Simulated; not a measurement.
# TiAu (Pmma): notebook

The runs below take TiAu through relaxation of cell and atoms, with r2SCAN.

Everything below comes from runs of the program. Logs are shortened: lines on timing, memory, paths and dates and some standing lists are left out, and cuts for length are marked.

### Step 1. The crystal as given

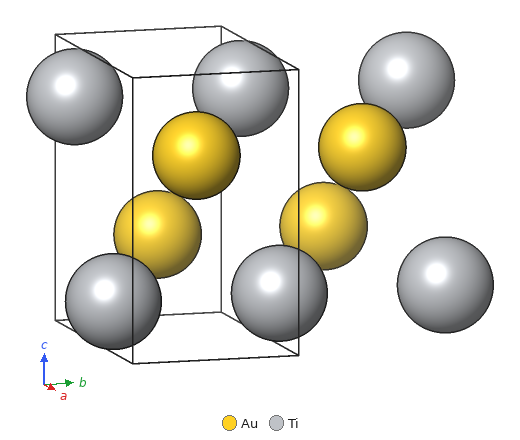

The structure, seen slightly off an axis (gold amber, titanium light grey).

The cell is a database's computed one.

### Step 2. Relaxation of cell and atoms, r2SCAN, target pressure 5 GPa, at which the enthalpy is minimised

The input, input.yaml:

```yaml
crystal:
  lattice:
    - [4.61507137, 0.0, 0.0]
    - [0.0, 2.9551944, 0.0]
    - [0.0, 0.0, 4.947513]
  atoms:
    - { symbol: Au, position: [0.75, 0.5, 0.67588952] }
    - { symbol: Au, position: [0.25, 0.5, 0.32411048] }
    - { symbol: Ti, position: [0.75, 0.0, 0.17980949] }
    - { symbol: Ti, position: [0.25, 0.0, 0.82019051] }
hamiltonian:
  xc: r2scan
  pseudopotentials: { kind: paw }
kpoints:
  mp_grid: { grid: [6, 9, 6] }
scf:
  occupations: { method: fermi_dirac, width: 0.05 }
output:
  forces: true
  stress: true
  eigenvalues: true
relax:
  f_tol: 0.01
  max_steps: 40
  cell: { stress_tol: 0.05, p_target: 5.0 }
```

Potentials or basis: built-in PAW.

Command:

```sh
$ dft run input.yaml --threads 2 --pin off --max-ram 5632MiB --backend cpu --events-out ev --progress --plain --runs-dir out
```

Standard output:

```text
Warning: RAYON_NUM_THREADS=2 ignored (pool sized by the plan → 2); use --threads N
Engine: dft, x86_64-unknown-linux-gnu
Pseudopotentials: kind: paw
Pseudopotential: Au, paw, valence charge 19, recommended cutoff 500 eV (meta_gga), Au.paw
Pseudopotential: Ti, paw, valence charge 12, recommended cutoff 500 eV (meta_gga), Ti.paw
Functional definition: r2SCAN
  parameter k0 = 0.174
  parameter k1 = 0.065
  parameter a1 = 4.9479
  exchange = r2scan_x(k0 = k0, k1 = k1, a1 = a1)
  correlation = r2scan_c
Crystal: 4 atoms, lattice volume = 67.476 Å³
Basis set: ecut = 500 eV, 1725 PW (Γ), exchange–correlation on 144×96×160 points (64 copies of the dense FFT grid, shifted against one another)
Bands: 38, of which v1, the nominal top of the filled ones, is band 31 counted from 1 (30 counted from 0)
Symmetry: 8 space group operations
Space group: Pmma (ITA 51), of the structure as read, at distance tolerance 4.1e-5 Å
k-points: 80 of 324
Non-local potential: Au, projectors of the file, l = 0: 3, l = 1: 2, l = 2: 2, l = 3: 1
Non-local potential: Ti, projectors of the file, l = 0: 3, l = 1: 2, l = 2: 3, l = 3: 1
PAW form: soft (Blöchl's): semilocal exchange-correlation on the pseudo side does not see the compensation charge
PAW frozen core: Au, regenerated for the run's functional (the file was generated under x = pbe(κ = 0.804, μ = 0.2195149727645171), c = pbe(β = 0.06672455060314922))
PAW frozen core: Ti, regenerated for the run's functional (the file was generated under x = pbe(κ = 0.804, μ = 0.2195149727645171), c = pbe(β = 0.06672455060314922))
PAW one-centre angular grid: Au, 590 points (default); XC on 160 Gauss nodes
PAW one-centre angular grid: Ti, 590 points (default); XC on 160 Gauss nodes
Initial density: superposition of atomic densities (neutral atoms: chi_scale 0, normalization atom), corrected by the library's trained network
Initial wavefunctions: pseudopotential atomic-orbital guess
Functional: x = r2scan, c = r2scan; τ floored in thin density (d = 2e-4 eV/Å³)
SCF iter   1: F=—  HF=-31337.325476 eV  |F-HF|=—  |Δ(HF+E_count)|=         —  Δρ=2.21e-2  dr2=5.71e-1  dr2_τ=5.75e-2  ethr=1.77e-3  ⟨swp⟩=4.0  Hψ=9274  notcnv=0
preconditioner: auto → Kerker (q_TF=auto, 2.690 Å⁻¹)  [metal: Δε(μ)=0.004 eV  Ē_g=6.287 eV  σ=0.050 eV  W_gap=0.02  n_scr=20 (ndim 8)  ℏωp=24.8 eV  f_vac=0.000  D(μ)=5.74/eV (n_scr^D=68)]
SCF iter   2: F=—  HF=-31337.312663 eV  |F-HF|=—  |Δ(HF+E_count)|=   1.28e-2  Δρ=5.08e-3  dr2=1.32e-2  dr2_τ=1.35e-2  ethr=9.21e-4  ⟨swp⟩=2.1  Hψ=4436  notcnv=0  defer=19
SCF iter   3: F=—  HF=-31337.320482 eV  |F-HF|=—  |Δ(HF+E_count)|=   7.82e-3  Δρ=3.24e-3  dr2=6.88e-3  dr2_τ=4.74e-4  ethr=2.12e-5  ⟨swp⟩=2.2  Hψ=4028  notcnv=0  defer=19
SCF iter   4: F=—  HF=-31337.322902 eV  |F-HF|=—  |Δ(HF+E_count)|=   2.42e-3  Δρ=6.21e-4  dr2=4.21e-4  dr2_τ=2.12e-5  ethr=1.11e-5  ⟨swp⟩=2.8  Hψ=5738  notcnv=0  defer=19
SCF iter   5: F=—  HF=-31337.322994 eV  |F-HF|=—  |Δ(HF+E_count)|=   9.24e-5  Δρ=2.43e-4  dr2=8.14e-5  dr2_τ=2.43e-6  ethr=6.80e-7  ⟨swp⟩=2.5  Hψ=4781  notcnv=0  defer=19
[... 77 lines left out ...]
SCF converged after 7 iterations
Free energy (F): -31337.340734 eV
Harris-Foulkes:  -31337.340734 eV  (|F-HF|=1.46e-11)
Internal energy: -31337.299936 eV  (E = F + TS)
E sigma→0 (E₀):  -31337.320335 eV
Entropy (-TS):   -0.040798 eV (-10.199 meV/atom)
Fermi energy:    18.696309 eV
--- Per-component energies (eV) ---
  E_band       = -786.273006
  E_kinetic    = 1756.541078
  E_local      = -5131.087841  (includes V_loc(G=0)·N_el)
  E_nonlocal   = 158.384367
  E_hartree    = 2179.818295
  E_xc         = -626.627321
  E_vxc        = -887.354105  (∫ρ·V_xc dr)
  E_paw        = -21570.943921  (= ΣΔE_a)
  E_vpaw       = -1103.890261  (= ΣTr[D̂ρ^β])
  E_aug_tail   = 0.001660  (compensation charges beyond the density's cutoff)
  E_vtau       = 61.495341  (kinetic-family band-sum trace: ∫τ·v_τ [+ j·A + Jᵃ·Aᵃ] dr)
  E_ewald      = -8102.526692
  E_core_change = -0.859562  (= ΣΔE_core)
  E_smearing   = -0.040798  (= −TS)
  E_closure    = 0.000000  (closes the sum)
  Σ components = -31337.340734   (vs F -31337.340734, Δ=0.00e0)
--- Forces (eV/Å), atoms counted from 1 ---
  atom   1  Au     0.00000000    -0.00000000     0.00310356
  atom   2  Au     0.00000000     0.00000000    -0.00310356
  atom   3  Ti     0.00000000    -0.00000000    -0.00505567
  atom   4  Ti     0.00000000     0.00000000     0.00505567
  max |Σ_I F_I| component: 0.00e0 eV/Å
--- Stress (GPa, compression-positive) ---
        5.020890       0.000000       0.000000
        0.000000       4.969027      -0.000000
        0.000000      -0.000000       4.964028
  P = ⅓ Tr σ = 4.9846 GPa (49.846 kbar)
--- Band table (eV; the first three rows and the last of 80) ---
  k-point 0: bands = ["-90.0768", "-90.0730", "-40.9514", "-40.9350", "-40.9299", "-40.9030", "-40.8685", "-40.8523", "-40.7865", "-40.7776", "-16.2651", "-16.2612", "-16.1528", "-16.0795", "-15.8049", "-15.7782", "9.0554", "11.2518", "11.4695", "11.7219", "11.8118", "13.5903", "13.7336", "13.8922", "14.3339", "14.3444", "14.4954", "15.3424", "17.1274", "17.9085", "18.2691", "18.4959", "18.8294", "20.4457", "21.0288", "21.0294", "21.2672", "21.4183"]
  k-point 1: bands = ["-90.0768", "-90.0730", "-40.9809", "-40.9348", "-40.9313", "-40.8918", "-40.8687", "-40.8322", "-40.7865", "-40.7777", "-16.2641", "-16.2599", "-16.1583", "-16.0810", "-15.8050", "-15.7784", "9.2568", "11.2602", "11.5358", "11.7963", "11.9113", "13.5265", "13.7564", "13.9538", "14.1346", "14.3699", "14.4704", "14.8871", "17.1315", "17.8910", "18.2034", "18.4362", "18.7668", "20.7581", "20.8720", "20.8948", "21.0027", "21.0969"]
  k-point 2: bands = ["-90.0768", "-90.0731", "-41.0094", "-40.9548", "-40.9343", "-40.8692", "-40.8643", "-40.8068", "-40.7864", "-40.7777", "-16.2614", "-16.2571", "-16.1699", "-16.0841", "-15.8052", "-15.7789", "9.7783", "11.1990", "11.6905", "12.0003", "12.1700", "13.2159", "13.6912", "13.8076", "14.0919", "14.1538", "14.4125", "14.4148", "17.1324", "17.8988", "18.0826", "18.3038", "18.6419", "19.8098", "20.6180", "20.7863", "20.9577", "21.4808"]
  k-point 79: bands = ["-90.0698", "-90.0698", "-40.9249", "-40.9249", "-40.9200", "-40.9200", "-40.8667", "-40.8667", "-40.8538", "-40.8538", "-16.2300", "-16.2300", "-16.2086", "-16.2086", "-16.0573", "-16.0573", "11.4242", "11.4242", "11.9103", "11.9103", "12.6961", "12.6961", "12.9583", "12.9583", "14.8433", "14.8433", "16.9109", "16.9109", "18.3439", "18.3439", "19.1437", "19.1437", "19.6119", "19.6119", "20.8229", "20.8229", "20.9529", "20.9529"]
--- Relaxed structure (5 steps of the walk, 4 accepted, 1 SCFs on fresh bases) ---
  F+E_penalty+E_count = -31337.34073417 eV   max|allowed force component| = 5.056e-3 eV/Å   (the final SCF, on the basis selected at the relaxed cell)
  cell:  # Å, volume = 64.5746 Å³
    - [4.623211741458912, 0.0, 0.0]
    - [0.0, 2.853246111864921, 0.0]
    - [0.0, 0.0, 4.895293307401575]
  atoms:
    - { symbol: Au, position: [0.7500000000000001, 0.5, 0.6822795345995676] }
    - { symbol: Au, position: [0.25000000000000006, 0.5, 0.3177204654004325] }
    - { symbol: Ti, position: [0.7500000000000001, 0.0, 0.18887812627836095] }
    - { symbol: Ti, position: [0.25000000000000006, 0.0, 0.811121873721639] }
```

Run time: 75 s. Hardware: 2 threads of AMD EPYC 7R43 (Zen 3), shared host; peak memory 0.7 GiB.

Results:

| Property | Result |
| --- | --- |
| Free energy | -31337.3407 eV |
| Relaxed volume | 16.14 Å³/atom |
| Relaxed cell | a = 4.623 Å, b = 2.853 Å, c = 4.895 Å, α = 90.00°, β = 90.00°, γ = 90.00° |
| Space group after relaxing (to 0.05 Å) | Pmma (No. 51) |
| Energy change on relaxing (the enthalpy is what falls) | -4.4 meV/atom |
| Ionic steps | 5 |
| Pressure after relaxing | 5.0 GPa |
| Largest force after relaxing | 0.005 eV/Å |
| Band gap on the k mesh | none (metal or under the smearing width) |

Forces in eV/Å, atoms in the order of the input:
```
Au   0.000  0.000  0.003
Au   0.000  0.000 -0.003
Ti   0.000  0.000 -0.005
Ti   0.000  0.000  0.005
```

Step by step:
```tsv
step	energy change (eV)	largest force (eV/Å)	volume (Å³)
1	0.0000	0.3613	67.48
2	-0.0290	0.0657	65.04
3	-0.0154	0.0098	64.45
4	-0.0194	0.0050	64.57
5	-0.0177	0.0051	64.57
```

Final structure:
```cif
data_structure
_symmetry_space_group_name_H-M 'P 1'
_symmetry_Int_Tables_number 1
_cell_length_a 4.6232
_cell_length_b 2.8532
_cell_length_c 4.8953
_cell_angle_alpha 90.000
_cell_angle_beta 90.000
_cell_angle_gamma 90.000
_cell_volume 64.57
loop_
_atom_site_label
_atom_site_type_symbol
_atom_site_fract_x
_atom_site_fract_y
_atom_site_fract_z
_atom_site_occupancy
Au1 Au 0.75000 0.50000 0.68228 1
Au2 Au 0.25000 0.50000 0.31772 1
Ti1 Ti 0.75000 0.00000 0.18888 1
Ti2 Ti 0.25000 0.00000 0.81112 1
```

Caveat: the plane-wave basis is chosen anew once the cell has moved, so the energies of steps on either side of that aren't comparable; the PAW data sets come from PBE, with cores solved anew for the run's functional, which leaves a small shift of forces and pressure.

### Step 3. Relaxation of cell and atoms, r2SCAN, target pressure 10 GPa, at which the enthalpy is minimised

input.yaml: that of step 2 with these lines changed.

```diff
@@ -24,2 +24,2 @@
   max_steps: 40
-  cell: { stress_tol: 0.05, p_target: 5.0 }
+  cell: { stress_tol: 0.05, p_target: 10.0 }
```

Potentials or basis: built-in PAW.

Command:

```sh
$ dft run input.yaml --threads 2 --pin off --max-ram 5632MiB --backend cpu --events-out ev --progress --plain --runs-dir out
```

Run time: 1.7 min. Hardware: 2 threads of AMD EPYC 7R43 (Zen 3), shared host; peak memory 0.7 GiB.

It converged, with:

| Item | Value |
| --- | --- |
| Free energy | -31337.2619 eV |
| Relaxed volume | 15.72 Å³/atom |
| Relaxed cell | a = 4.584 Å, b = 2.819 Å, c = 4.865 Å, α = 90.00°, β = 90.00°, γ = 90.00° |
| Space group after relaxing (to 0.05 Å) | Pmma (No. 51) |
| Energy change on relaxing (the enthalpy is what falls) | +15.3 meV/atom |
| Ionic steps | 9 |
| Pressure after relaxing | 10.0 GPa |
| Band gap on the k mesh | none (metal or under the smearing width) |

Step by step:
| step | energy change (eV) | largest force (eV/Å) | volume (Å³) |
| --- | --- | --- | --- |
| 1 | 0.0000 | 0.3613 | 67.48 |
| 2 | 0.3672 | 0.2075 | 59.79 |
| 3 | 0.0346 | 0.0402 | 63.33 |
| 4 | 0.0540 | 0.0124 | 62.96 |
| 5 | 0.0585 | 0.0105 | 62.88 |
| 6 | 0.0578 | 0.0026 | 62.89 |
| 7 | 0.0603 | 0.0025 | 62.89 |
| 8 | 0.0611 | 0.0009 | 62.87 |
| 9 | 0.0611 | 0.0009 | 62.87 |

Final structure:
```
Au Ti
1.0
     4.58416    0.00000    0.00000
     0.00000    2.81927    0.00000
     0.00000    0.00000    4.86489
Au Ti
2 2
Cartesian
  3.4381 1.4096 3.3130
  1.1460 1.4096 1.5519
  3.4381 0.0000 0.9062
  1.1460 0.0000 3.9587
```

Levels at points of the mesh, in eV from the Fermi level:
| k point | band 29 | band 30 | band 31 | band 32 | band 33 | band 34 |
| --- | --- | --- | --- | --- | --- | --- |
| (0.00, 0.00, 0.00) | -1.63 | -0.81 | -0.46 | -0.22 | 0.12 | 1.79 |
| (0.00, 0.00, -0.50) | -1.64 | -0.84 | -0.71 | -0.50 | -0.16 | 0.76 |
| (-0.50, 0.00, 0.00) | -0.90 | -0.90 | -0.02 | -0.02 | 0.39 | 0.39 |
| (-0.50, 0.00, -0.50) | -3.24 | -3.24 | -0.85 | -0.85 | 0.56 | 0.56 |

Caveat: the plane-wave basis is chosen anew once the cell has moved, so the energies of steps on either side of that aren't comparable; the PAW data sets come from PBE, with cores solved anew for the run's functional, which leaves a small shift of forces and pressure. The run has no spin-orbit coupling, so splittings on Au are missing.
